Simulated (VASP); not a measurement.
# Run report: BN, geometry relaxation

BN (2 atoms in the cell), computed with Kohn-Sham DFT of a periodic cell, PBE with D3(BJ), VASP PAW PBE potentials, recommended, no spin polarisation (VASP 6.6.1).

The structure derives from an entry of the Crystallography Open Database.

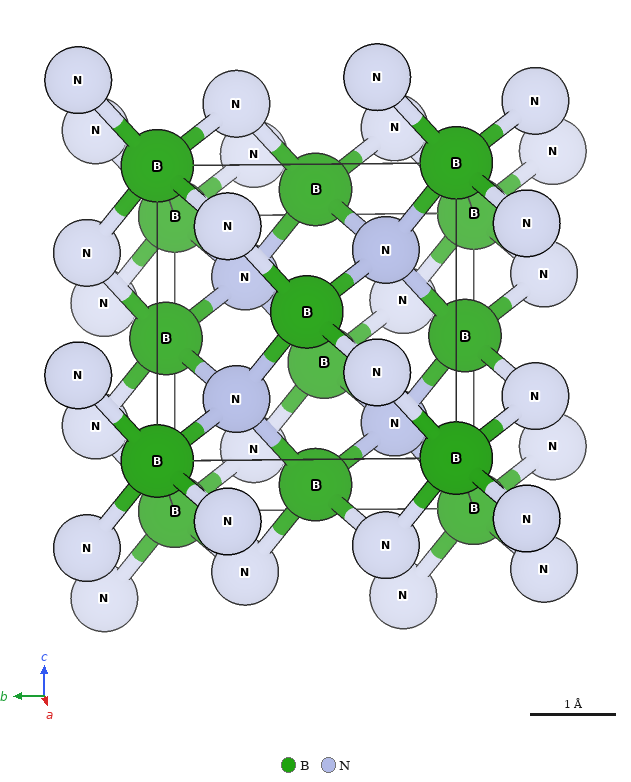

Fig. 1: The starting structure (ball-and-stick view of the cell 4 times as large as that of the calculation, set on its symmetry axes, seen at an oblique angle; neighbours outside the cell are drawn fainter).

### Results in brief

| quantity | value |
| --- | --- |
| outcome | converged |
| space group (tolerance 0.01 Å) | F-43m (216) |
| electrons treated | 8 |
| free energy | −17.8467 eV |
| dispersion energy | −0.4389 eV |
| Fermi energy | 8.120 eV |
| gap on the k-point mesh | 4.51 eV |
| pressure | 16.90 GPa |
| final volume | 11.26 Å³ |
| largest force (length of the vector) | under 0.001 eV/Å |
| hardware | 1 thread of Intel Xeon (Granite Rapids), 64 GiB of memory available, shared host |
| wall time | 4.2 s |
| peak memory | 0.14 GiB |

### Remarks

The cell is under a pressure of 16.9 GPa at this level, so it is not at its volume of zero pressure.

### INCAR
```
PREC = Accurate ; ENCUT = 600
EDIFF = 1E-7 ; ISMEAR = 0
SIGMA = 0.03 ; LREAL = False
LASPH = True ; NELM = 80
ALGO = Normal ; ISIF = 2
LWAVE = False ; LCHARG = False
GGA = PE ; IVDW = 12
IBRION = 2 ; NSW = 40
EDIFFG = -0.01
```

### KPOINTS
```
regular mesh
0
Gamma
  14 14 14
```

### POSCAR
```
BN                                      
1.0
    0.0000000000      1.7788560991      1.7788560991
    1.7788560991      0.0000000000      1.7788560991
    1.7788560991      1.7788560991      0.0000000000
  B               N             
     1     1
Direct
     0.0000000000000000    0.0000000000000000    0.0000000000000000
     0.2500000000000000    0.2500000000000000    0.2500000000000000
```

Command:
```bash
cat potpaw_PBE.64/B/POTCAR potpaw_PBE.64/N/POTCAR > POTCAR
mpirun -np 1 vasp_std > vasp.out
```

### OSZICAR
```
N       E                     dE             d eps       ncg     rms          rms(c)
DAV:   1     0.147227482192E+02    0.14723E+02   -0.58155E+03  1672   0.113E+03
DAV:   2    -0.181857917928E+02   -0.32909E+02   -0.32018E+02  2272   0.211E+02
DAV:   3    -0.184517945020E+02   -0.26600E+00   -0.26600E+00  2024   0.221E+01
DAV:   4    -0.184520341451E+02   -0.23964E-03   -0.23964E-03  2296   0.586E-01
DAV:   5    -0.184520342109E+02   -0.65799E-07   -0.65799E-07  1912   0.713E-03    0.697E+00
DAV:   6    -0.175132277856E+02    0.93881E+00   -0.33845E+00  2248   0.146E+01    0.344E+00
DAV:   7    -0.174235100240E+02    0.89718E-01   -0.12050E-01  2256   0.342E+00    0.196E+00
DAV:   8    -0.174074889978E+02    0.16021E-01   -0.44362E-02  1976   0.197E+00    0.218E-01
DAV:   9    -0.174077331060E+02   -0.24411E-03   -0.50968E-04  1744   0.265E-01    0.800E-02
DAV:  10    -0.174078033027E+02   -0.70197E-04   -0.13142E-04  2424   0.122E-01    0.163E-02
DAV:  11    -0.174078074586E+02   -0.41559E-05   -0.55443E-06  1880   0.252E-02    0.593E-03
DAV:  12    -0.174078075345E+02   -0.75882E-07   -0.89104E-07  2080   0.877E-03
   1 F= -.17846739E+02 E0= -.17846739E+02  d E =-.178467E+02
```

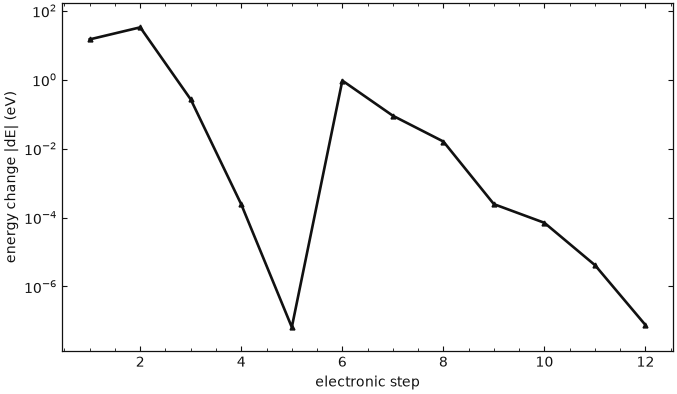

Fig. 2: Convergence of the self-consistent field: energy change |dE| against the electronic step. It takes 12 electronic steps. The density is held fixed in the first few steps, and dE rises again when its update begins.

### Parts of OUTCAR
```
PREC = Accurate
   ENCUT = 600
   EDIFF = 1E-7
   ISMEAR = 0
   LREAL = False
   LASPH = True
   NELM = 80
   ISIF = 2
   GGA = PE
   IVDW = 12
   IBRION = 2
   NSW = 40
   EDIFFG = -0.01
 IVDW          = 12
 VDW_S6        =  1.00000000  s6, scaling of the dipole-dipole dispersion
 VDW_S8        =  0.78750002  s8, scaling of the dipole-quadrupole dispersion
 VDW_A1        =  0.42890000  a1, scaling of the critical radii
 VDW_A2        =  4.44070005  a2, offset of the critical radii
 VDW_RADIUS    = 50.20216178  two-body interaction cutoff (in Angstroms)
 VDW_CNRADIUS  = 21.16708996  CN, coordination number cutoff (in Angstroms)

 ion  position               nearest neighbor table
   1  0.000  0.000  0.000-   2 1.54   2 1.54   2 1.54   2 1.54
   2  0.250  0.250  0.250-   1 1.54   1 1.54   1 1.54   1 1.54

  LATTYP: Found a face centered cubic cell.
 ALAT       =     3.5577121982

  Lattice vectors:

 A1 = (   0.0000000000,   1.7788560991,   1.7788560991)
 A2 = (   1.7788560991,   0.0000000000,   1.7788560991)
 A3 = (   1.7788560991,   1.7788560991,   0.0000000000)

Analysis of symmetry for initial positions (statically):
=====================================================================
 Subroutine PRICEL returns:
 Original cell was already a primitive cell.

 Routine SETGRP: Setting up the symmetry group for a
 face centered cubic supercell.

 Subroutine GETGRP returns: Found 24 space group operations
 (whereof 24 operations were pure point group operations)
 out of a pool of 48 trial point group operations.

The static configuration has the point symmetry T_d .

Analysis of symmetry for dynamics (positions and initial velocities):
=====================================================================
 Subroutine PRICEL returns:
 Original cell was already a primitive cell.

 Routine SETGRP: Setting up the symmetry group for a
 face centered cubic supercell.

 Subroutine GETGRP returns: Found 24 space group operations
 (whereof 24 operations were pure point group operations)
 out of a pool of 48 trial point group operations.

The dynamic configuration has the point symmetry T_d .

 Subroutine INISYM returns: Found 24 space group operations
 (whereof 24 operations are pure point group operations),
 and found     1 'primitive' translations

----------------------------------------------------------------------------------------

                                     Primitive cell

  volume of cell :      11.2578

  direct lattice vectors                    reciprocal lattice vectors
     0.000000000  1.778856099  1.778856099    -0.281079510  0.281079510  0.281079510
     1.778856099  0.000000000  1.778856099     0.281079510 -0.281079510  0.281079510
     1.778856099  1.778856099  0.000000000     0.281079510  0.281079510 -0.281079510

  length of vectors
     2.515682421  2.515682421  2.515682421     0.486843992  0.486843992  0.486843992

  position of ions in fractional coordinates (direct lattice)
     0.000000000  0.000000000  0.000000000
     0.250000000  0.250000000  0.250000000

  ion indices of the primitive-cell ions
   primitive index   ion index
                 1           1
                 2           2

----------------------------------------------------------------------------------------

 KPOINTS: regular mesh

Automatic generation of k-mesh.
 Grid dimensions read from file:
 generate k-points for:   14   14   14

 Generating k-lattice:

  Cartesian coordinates                     Fractional coordinates (reciprocal lattice)
    -0.020077108  0.020077108  0.020077108     0.071428571  0.000000000  0.000000000
     0.020077108 -0.020077108  0.020077108     0.000000000  0.071428571  0.000000000
     0.020077108  0.020077108 -0.020077108     0.000000000  0.000000000  0.071428571

  Length of vectors
     0.034774571  0.034774571  0.034774571

  Shift w.r.t. Gamma in fractional coordinates (k-lattice)
     0.000000000  0.000000000  0.000000000

 Subroutine IBZKPT returns following result:
 ===========================================

 Found    104 irreducible k-points:

 Following reciprocal coordinates:
            Coordinates               Weight
  0.000000  0.000000  0.000000      1.000000
  0.071429  0.000000  0.000000      8.000000
  0.142857  0.000000  0.000000      8.000000
  0.214286  0.000000  0.000000      8.000000
  0.285714  0.000000  0.000000      8.000000
  0.357143  0.000000  0.000000      8.000000
  0.428571  0.000000  0.000000      8.000000
  0.500000  0.000000  0.000000      4.000000
  0.071429  0.071429  0.000000      6.000000
  0.142857  0.071429  0.000000     24.000000
  0.214286  0.071429  0.000000     24.000000
  0.285714  0.071429  0.000000     24.000000
  0.357143  0.071429  0.000000     24.000000
  0.428571  0.071429  0.000000     24.000000
  0.500000  0.071429  0.000000     24.000000
 -0.428571  0.071429  0.000000     24.000000
 -0.357143  0.071429  0.000000     24.000000
 -0.285714  0.071429  0.000000     24.000000
 -0.214286  0.071429  0.000000     24.000000
 -0.142857  0.071429  0.000000     24.000000
 -0.071429  0.071429  0.000000     12.000000
  0.142857  0.142857  0.000000      6.000000
  0.214286  0.142857  0.000000     24.000000
  0.285714  0.142857  0.000000     24.000000
 [... further k-points ...]
   k-points           NKPTS =    104   k-points in BZ     NKDIM =    104   number of bands    NBANDS=      8
   number of dos      NEDOS =    301   number of ions     NIONS =      2
   total plane-waves  NPLWV =   8000
   dimension x,y,z NGX =    20 NGY =   20 NGZ =   20
   dimension x,y,z NGXF=    40 NGYF=   40 NGZF=   40
   ions per type =               1   1
   NGX,Y,Z   is equivalent  to a cutoff of  13.22, 13.22, 13.22 a.u.
   NGXF,Y,Z  is equivalent  to a cutoff of  26.43, 26.43, 26.43 a.u.
 SYSTEM =  unknown system
   PREC   = accura    normal or accurate (medium, high low for compatibility)
   ISTART =      0    job   : 0-new  1-cont  2-samecut
   ICHARG =      2    charge: 1-file 2-atom 10-const
   ISPIN  =      1    spin polarized calculation?
   LNONCOLLINEAR =      F non collinear calculations
   LSORBIT =      F    spin-orbit coupling
   LASPH  =      T    aspherical Exc in radial PAW
   ENCUT  =  600.0 eV  44.10 Ry    6.64 a.u.   5.02  5.02  5.02*2*pi/ulx,y,z
   NELM   =     80;   NELMIN=  2; NELMDL= -5     # of ELM steps
   EDIFF  = 0.1E-06   stopping-criterion for ELM
   LREAL  =      F    real-space projection
   EDIFFG = -.1E-01   stopping-criterion for IOM
   NSW    =     40    number of steps for IOM
   IBRION =      2    ionic relax: 0-MD 1-quasi-New 2-CG
   NFREE  =      1    steps in history (QN), initial steepest desc. (CG)
   ISIF   =      2    stress and relaxation
   ISYM   =      2    0-nonsym 1-usesym 2-fastsym
   POTIM  = 0.5000    time-step for ionic-motion
   TEBEG  =    0.0;   TEEND  =   0.0 temperature during run
   PSTRESS=    0.0 pullay stress
   NELECT =       8.0000    total number of electrons
   NUPDOWN=      -1.0000    fix difference up-down
   EMIN   =  10.00;   EMAX   =-10.00  energy-range for DOS
   EFERMI =   0.00;   METHOD = LEGACY
   ISMEAR =     0;   SIGMA  =   0.03  broadening in eV -4-tet -1-fermi 0-gaus
   EFERMI_NEDOS =   21; number of points for ismear=-14 and -15
   IALGO  =     38    algorithm
   IMIX   =      4    mixing-type and parameters
     AMIX     =   0.40;   BMIX     =  1.00
     AMIX_MAG =   1.60;   BMIX_MAG =  1.00
  volume/ion in A,a.u.               =       5.63        37.99
  Fermi-wavevector in a.u.,A,eV,Ry     =   1.460901  2.760702 29.037971  2.134231
  Thomas-Fermi vector in A             =   2.577296
   LORBIT       =      0    0 simple, 1 ext, 2 COOP (PROOUT), +10 PAW based schemes
   GGA     = PE    functional components
   LHFCALC =     F    Hartree Fock is set to
   AEXX    =    0.0000 exact exchange contribution
   IVDW    =    12    specifies the selected vdW correction
   LEPSILON=     F    determine dielectric tensor
   LRPA    =     F    only Hartree local field effects (RPA)
 conjugate gradient relaxation of ions
 non-spin polarized calculation
 Gauss-broadening in eV      SIGMA  =   0.03
  energy-cutoff  :      600.00
  volume of cell :       11.26
 maximum number of plane-waves:       388
   NGX =  9   NGY =  9   NGZ =  9

 number of electron       7.9999998 magnetization

 Free energy of the ion-electron system (eV)
  ---------------------------------------------------
  ext. energy  EPLUGINS =         0.00000000
  ---------------------------------------------------
  free energy    TOTEN  =       -17.40780753 eV

  energy without entropy =      -17.40780753  energy(sigma->0) =      -17.40780753

 E-fermi :   8.1201     XC(G=0): -13.0604     alpha+bet :-17.5767

 val. band max:        8.0049563754   @ k =   0.0000   0.0000   0.0000
 cond. band min:      12.5129841254   @ k =   0.5000   0.5000   0.0000
 fundamental gap:      4.5080277500
 Fermi energy:         8.1200926268

 k-point     1 :       0.0000    0.0000    0.0000
  band No.  band energies     occupation
      1     -12.7816      2.00000
      2       8.0050      2.00000
      3       8.0050      2.00000
      4       8.0050      2.00000
      5      17.0532      0.00000
      6      17.0532      0.00000
      7      17.0532      0.00000
      8      19.1456      0.00000

 k-point     2 :       0.0714    0.0000    0.0000
  band No.  band energies     occupation
      1     -12.6526      2.00000
      2       7.2972      2.00000
      3       7.8626      2.00000
      4       7.8626      2.00000
      5      17.2678      0.00000
      6      17.2693      0.00000
      7      17.2693      0.00000
      8      19.5367      0.00000

 k-point     3 :       0.1429    0.0000    0.0000
  band No.  band energies     occupation
      1     -12.2685      2.00000
      2       5.5781      2.00000
      3       7.4995      2.00000
      4       7.4995      2.00000
      5      17.6410      0.00000
      6      17.8050      0.00000
      7      17.8050      0.00000
      8      20.5485      0.00000

 k-point     4 :       0.2143    0.0000    0.0000
  band No.  band energies     occupation
      1     -11.6403      2.00000
      2       3.4408      2.00000
      3       7.0450      2.00000
      4       7.0450      2.00000
      5      17.9917      0.00000
      6      18.4000      0.00000
      7      18.4000      0.00000
      8      21.7088      0.00000

 k-point     5 :       0.2857    0.0000    0.0000
  band No.  band energies     occupation
      1     -10.7941      2.00000
      2       1.2391      2.00000
      3       6.6104      2.00000
      4       6.6104      2.00000
      5      18.3084      0.00000
      6      18.8132      0.00000
      7      18.8132      0.00000
      8      22.6568      0.00000

 [... the levels of 18 k-points are left out ...]

 k-point    24 :       0.2857    0.1429    0.0000
  band No.  band energies     occupation
      1     -10.9434      2.00000
      2       2.8004      2.00000
      3       5.5361      2.00000
      4       6.0822      2.00000
      5      16.4994      0.00000
      6      20.1886      0.00000
      7      20.5555      0.00000
      8      21.3365      0.00000

 [... further k-points ...]

------------------------ aborting loop because EDIFF is reached ----------------------------------------

 Edisp (eV)   -0.43893

 E8    (eV) :    -0.1297

  FORCE on cell =-STRESS in cart. coord.  units (eV):
  Direction    XX          YY          ZZ          XY          YZ          ZX
  --------------------------------------------------------------------------------------
  -------------------------------------------------------------------------------------
  Total       1.18761     1.18761     1.18761    -0.00000     0.00000    -0.00000
  in kB     169.01816   169.01816   169.01816    -0.00000     0.00000    -0.00000
  external pressure =      169.02 kB  Pullay stress =        0.00 kB

 VOLUME and BASIS-vectors are now :
 -----------------------------------------------------------------------------
  energy-cutoff  :      600.00
  volume of cell :       11.26
      direct lattice vectors                 reciprocal lattice vectors
     0.000000000  1.778856099  1.778856099    -0.281079510  0.281079510  0.281079510
     1.778856099  0.000000000  1.778856099     0.281079510 -0.281079510  0.281079510
     1.778856099  1.778856099  0.000000000     0.281079510  0.281079510 -0.281079510

 POSITION                                       TOTAL-FORCE (eV/Angst)
 -----------------------------------------------------------------------------------
      0.00000      0.00000      0.00000         0.000000      0.000000      0.000000
      0.88943      0.88943      0.88943        -0.000000     -0.000000     -0.000000
 -----------------------------------------------------------------------------------
    total drift:                                0.000000      0.000000      0.000000

  FREE ENERGIE OF THE ION-ELECTRON SYSTEM (eV)
  ---------------------------------------------------
  free  energy   TOTEN  =       -17.8467389232 eV

  energy  without entropy=      -17.8467389232  energy(sigma->0) =      -17.84673892

 reached required accuracy - stopping structural energy minimisation
```

### CONTCAR
```
BN
   1.00000000000000
     0.0000000000000000    1.7788560991000000    1.7788560991000000
     1.7788560991000000    0.0000000000000000    1.7788560991000000
     1.7788560991000000    1.7788560991000000    0.0000000000000000
  B               N
     1     1
Direct
     0.0000000000000000    0.0000000000000000    0.0000000000000000
     0.2500000000000000    0.2500000000000000    0.2500000000000000

  0.00000000E+00  0.00000000E+00  0.00000000E+00
  0.00000000E+00  0.00000000E+00  0.00000000E+00
```
